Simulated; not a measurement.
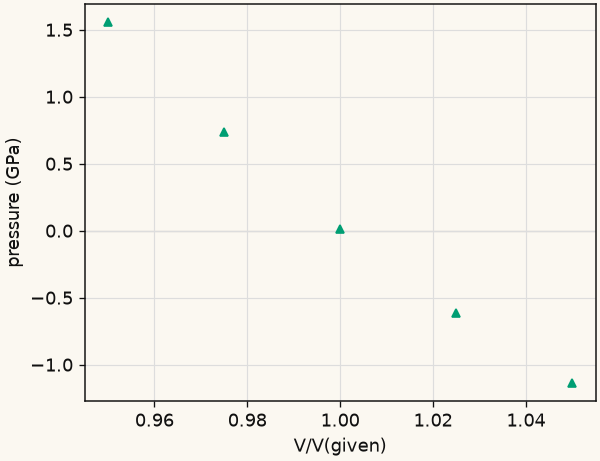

Plotted: pressure against V/V(given).

Calculation: periodic Kohn-Sham DFT of a crystal at fixed atoms, scaled to the stated factor times the given cell; pressure positive in compression, energy less spherical unpolarised free atoms. Level: PBE.

### For which of these solids was it computed?
A. AgCl, Fm-3m (No. 225), 21.3 Å³/atom
B. ZrC, Fm-3m (No. 225), 13.0 Å³/atom
C. Zn, Fd-3m (No. 227), 24.6 Å³/atom

C, Zn: pressure from −1.137 GPa to 1.555 GPa. The others give: ZrC, pressure from −7.1 GPa to 11.2 GPa; AgCl, pressure from −0.172 GPa to 3.885 GPa.

Timing: 14 timed runs behind this (inputs of 2 atoms) needed 2.4 to 29 s of wall time each (median 3.2 s), on one thread of Arm Neoverse V1 or Arm Neoverse V2. The hosts were shared with other jobs. The program was a development build.
